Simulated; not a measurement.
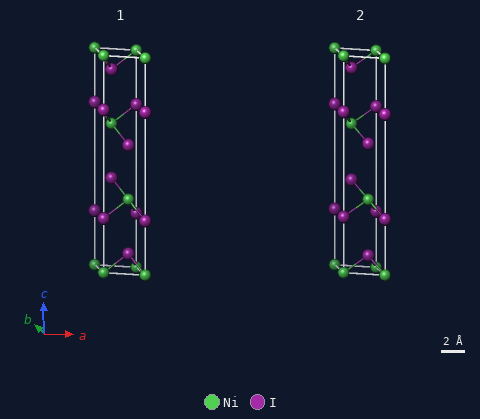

Two geometries of a crystal of NiI2 (set up in R-3m) (coarse preliminary run), drawn at one scale. One is the start of a relaxation, the other its converged end. The picture is a ball-and-stick view of the conventional cell (3 times the calculation's cell), seen slightly off an axis. Lengths and directions refer to the drawn axes.

All numbers below come from DFT PBEsol, scalar-relativistic, plane waves, PAW. (plane-wave cutoff 420 eV; k-point mesh 6 × 6 × 6; occupations gaussian; smearing width 0.1 eV; collinear spin; cell and atoms relaxed; force threshold 0.05 eV/Å; at most 80 steps)

Which one is relaxed?

Answer. Structure 2 is the relaxed one. The largest moves relative to the cell, 0.15 Å, are those of I atoms. Ni stays in place. Cell: a = b 3.892 → 3.875 Å (−0.4 %), c 19.634 → 19.609 Å (−0.1 %). Volume −1.0 %. Some distances before and after: I–Ni 2.780 → 2.682 Å. Bond angles that change, for instance: I–Ni–I 88.9° → 92.5°, I–Ni–I 91.1° → 87.5°, Ni–I–Ni 88.9° → 92.5°. The space group stays R-3m (No. 166). Over 3 accepted moves (4 points after the start) the energy falls by 59.6 meV per atom. The largest force component goes from 1 to 0.0099 eV/Å. Pressure: −3.39 GPa at the start and −0.04 GPa at the end. At 1 point the geometry stayed and the basis and grid were re-selected for the new cell (energy shift of 0.1 meV per atom at most each time). Cost: 62 s on 1 thread of Intel(R) Xeon(R) 6975P-C (Granite Rapids), on a shared host, peak memory 0.51 GiB.

Limits of the set-up: without a dispersion correction the spacing of layers or molecules that only dispersion holds together is unreliable.
